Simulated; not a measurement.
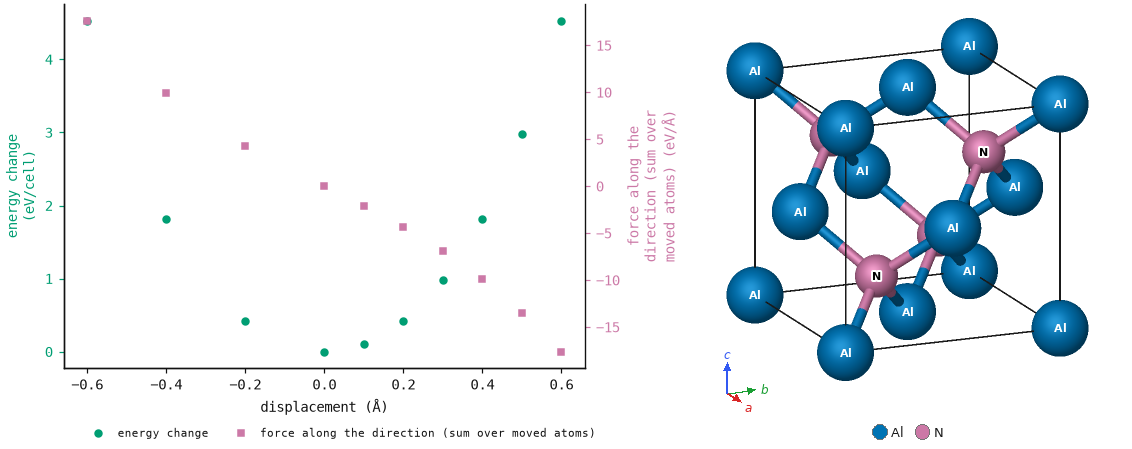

Plotted: energy change and force along the direction (sum over moved atoms) against displacement for AlN, space group F-43m (No. 216). The cell is drawn beside the plot.

Structure:
```
CELL_PARAMETERS angstrom
4.36980 0.00000 0.00000
0.00000 -4.36980 0.00000
0.00000 0.00000 -4.36980
ATOMIC_POSITIONS crystal
Al 0.00000 0.00000 0.00000
Al 0.50000 0.50000 0.00000
Al 0.50000 0.00000 0.50000
Al 0.00000 0.50000 0.50000
N 0.75000 0.75000 0.75000
N 0.25000 0.25000 0.75000
N 0.25000 0.75000 0.25000
N 0.75000 0.25000 0.25000
```

Computed with an electronic-structure code: one atom of a crystal moved along a line, all else fixed, by plane-wave density functional theory with PAW datasets, free energies less that of the undisturbed cell; scalar-relativistic. Level: r2SCAN, no spin polarisation.

| setting | value |
| --- | --- |
| wave cutoff | 500 eV |
| k mesh | 6×6×6 |
| occupations | Gaussian |
| smearing width | 0.05 eV |
| k shift | (0, 0, 0) (mesh steps) |
| start | relaxed |
| moved atom | 5 |
| direction | (−0.7071, 0.7071, 0) (Cartesian unit vector) |

The points at displacement −0.4, 0.2 and 0.6 follow from computed ones by symmetry.

Q: Is the given structure stable along this path?

A: Yes: the energy rises on both sides of the starting structure, which is therefore a minimum along this path.

Q: How does the force along the direction (sum over moved atoms) vary with displacement?

A: It falls from 17.6 eV/Å at displacement −0.6 Å to −17.6 eV/Å at 0.6 Å, and changes sign near 0.0 Å.

The computed values:

| displacement (Å) | energy change (eV/cell) | force along the direction (sum over moved atoms) (eV/Å) |
| --- | --- | --- |
| −0.6 | 4.53 | 17.6 |
| −0.4 | 1.81 | 9.9 |
| −0.2 | 0.42 | 4.3 |
| 0.0 | 0.00 | 0.0 |
| 0.1 | 0.10 | −2.1 |
| 0.2 | 0.42 | −4.3 |
| 0.3 | 0.98 | −6.9 |
| 0.4 | 1.81 | −9.9 |
| 0.5 | 2.98 | −13.5 |
| 0.6 | 4.53 | −17.6 |

Time and hardware: 7 of the runs behind this (r2SCAN single point; inputs of 8 atoms) needed 14 to 55 s of wall time each (median 44 s), on one thread of Intel Xeon at 2.5 GHz (Skylake/Cascade Lake). Launch command: `dft run input.yaml --threads 1 --pin off --max-ram 2560MiB --backend cpu --events-out ev --progress --plain --runs-dir out`. The hosts were shared, and the program was a development build.
